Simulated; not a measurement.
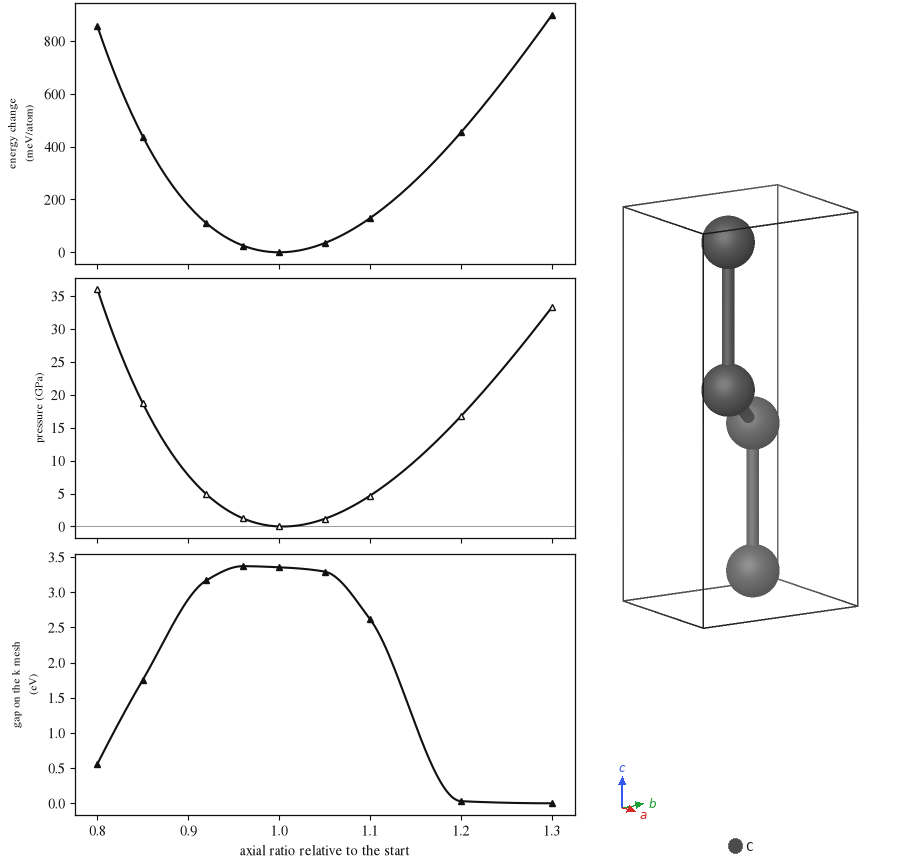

The plot gives the computed energy change, pressure and gap on the k mesh against relative axial ratio for C, space group P6_3/mmc (No. 194). The cell is drawn beside the plot.

The given structure:
```
CELL_PARAMETERS angstrom
2.51156 0.00000 0.00000
-1.25578 2.17508 0.00000
0.00000 0.00000 4.18036
ATOMIC_POSITIONS crystal
C 0.33333 0.66667 0.06273
C 0.66667 0.33333 0.56273
C 0.33333 0.66667 0.43727
C 0.66667 0.33333 0.93727
```

How it was computed, with an electronic-structure code: deformation of a crystal at fixed volume, lengths along the axis scaled against those across it, fractional coordinates fixed, by plane-wave density functional theory with PAW datasets, free energies less that of the undisturbed cell, pressure positive in compression; scalar-relativistic. Level: PBE, no spin polarisation.

wave cutoff 420 eV; k mesh 12×12×6; occupations Gaussian; smearing width 0.05 eV; k shift (0, 0, 0) (mesh steps); start relaxed; path axial; axis direction (0, 0, 1) (Cartesian unit vector).

Question: Where is the energy change lowest, and are there other minima?

Answer: The lowest computed point is at relative axial ratio 1.00 (0 meV/atom), and no other minimum shows.

Question: What does the pressure do across the range?

Answer: It goes from 36.0 GPa at relative axial ratio 0.80 to 33.3 GPa at 1.30, not monotonically, with a low of 0.0 GPa at 1.00.

Keep in mind: gap closes along the scan on a mesh chosen for the insulator; the atomic fractions, and in a volume scan the shape, are frozen while scaling, which makes layered, chain and framework solids too stiff.

The computed values:

```
axial ratio relative to the start  energy change (meV/atom)  pressure (GPa)  gap on the k mesh (eV)
                             0.80                       855            36.0                   0.561
                             0.85                       438            18.7                   1.756
                             0.92                       110             4.9                   3.169
                             0.96                        26             1.2                   3.370
                             1.00                         0             0.0                   3.354
                             1.05                        35             1.2                   3.293
                             1.10                       130             4.7                   2.616
                             1.20                       454            16.7                   0.030
                             1.30                       898            33.3                   0.000
```

Run times: 9 of the runs behind this (PBE single point; inputs of 4 atoms) needed 0.62 to 0.91 s of wall time each (median 0.69 s), on one thread of Intel Xeon 6975P-C (Granite Rapids). Launch command: `dft run input.yaml --threads 1 --pin off --max-ram 2560MiB --backend cpu --events-out ev --progress --plain --runs-dir out`. The hosts were shared, so the times are rough. The program was a development build.
